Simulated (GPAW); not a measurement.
System: TaS₂, space group P6_3/mmc (No. 194).

Input of the run:
```
from ase.eos import EquationOfState
from ase.io import Trajectory, read
from ase.units import GPa
from gpaw import GPAW, PW

atoms = read('TaS2.xyz')

traj = Trajectory('eos.traj', 'w')
volumes, energies = [], []
for x in [0.94, 0.96, 0.98, 1.0, 1.02, 1.04, 1.06]:
    a = atoms.copy()
    a.set_cell(atoms.cell * x**(1 / 3), scale_atoms=True)
    calc = GPAW(mode=PW(600),
                xc='LDA',
                kpts={'size': (6, 6, 2), 'gamma': True},
                occupations={'name': 'fermi-dirac', 'width': 0.05},
                setups={'Ta': '5'},
                nbands=-20,
                convergence={'density': 1e-05, 'energy': 1e-05},
                maxiter=150,
                txt=f'eos-{x:.2f}.txt')
    a.calc = calc
    energies.append(a.get_potential_energy(force_consistent=True))
    volumes.append(a.get_volume())
    p = -a.get_stress()[:3].mean() / GPa
    calc.write(f'eos-{x:.2f}.gpw')
    traj.write(a)
    print(f'{x:.2f} {volumes[-1]:10.4f} A^3 {energies[-1]:14.6f} eV {p:9.3f} GPa', flush=True)

v0, e0, B = EquationOfState(volumes, energies, eos='birchmurnaghan').fit()
print(f'V0 = {v0:.4f} A^3, E0 = {e0:.6f} eV, B0 = {B / GPa:.2f} GPa')
```

Run as:
```bash
OMP_NUM_THREADS=1 python run.py
```

Calculation (GPAW 26.7.0): PAW DFT in plane waves, on a grid or in atomic orbitals, no spin polarisation; energies at scaled volumes of the given cell, shape and fractions fixed, counted from the fit's minimum, third-order Birch-Murnaghan fit. Level: LDA.

```json
{"setting": "k mesh", "value": "6×6×2"}
{"setting": "occupations", "value": "Fermi–Dirac"}
{"setting": "smearing width", "value": "0.05 eV"}
{"setting": "potentials", "value": "GPAW PAW data sets (gpaw data 1.2.1), other valence"}
{"setting": "wave cutoff", "value": "600 eV"}
{"setting": "program settings", "value": "basis pw"}
```

Describe the result: the energy and pressure against volume. The volume takes the values 18.98, 19.38, 19.79, 20.19, 20.60, 21.00, 21.40 Å³/atom.

A third-order Birch–Murnaghan fit gives V0 = 19.65 Å³/atom, B0 = 143 GPa and B′ = 4.4. The energy is 10.89 meV/atom at volume 18.98 Å³/atom and 59.74 meV/atom at 21.40 Å³/atom; the lowest computed point is at volume 19.79 Å³/atom (0.42 meV/atom). The pressure falls from 5.28 GPa at volume 18.98 Å³/atom to −10.19 GPa at 21.40 Å³/atom, and changes sign near 19.65 Å³/atom.

```tsv
volume (Å³/atom)	energy (meV/atom)	pressure (GPa)
18.98	10.89	5.28
19.38	1.66	1.94
19.79	0.42	-1.05
20.19	6.32	-3.73
20.60	18.59	-6.13
21.00	36.61	-8.27
21.40	59.74	-10.19
```

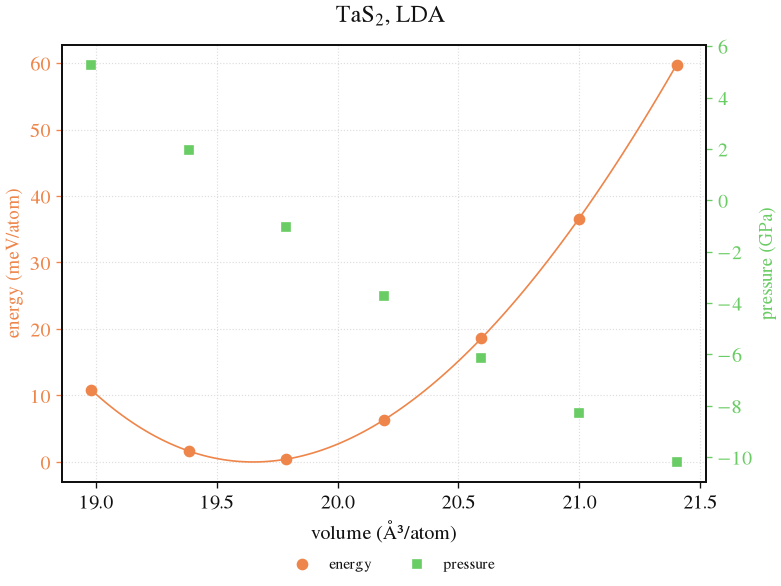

Note: coarse k mesh; shape and atomic fractions are frozen while scaling, which makes layered, chain and framework solids too stiff.

Run time: the LDA equation of state behind this (6 atoms in its input) took 5.6 min of wall time on one thread of Arm Neoverse V1. The host was shared with other jobs.
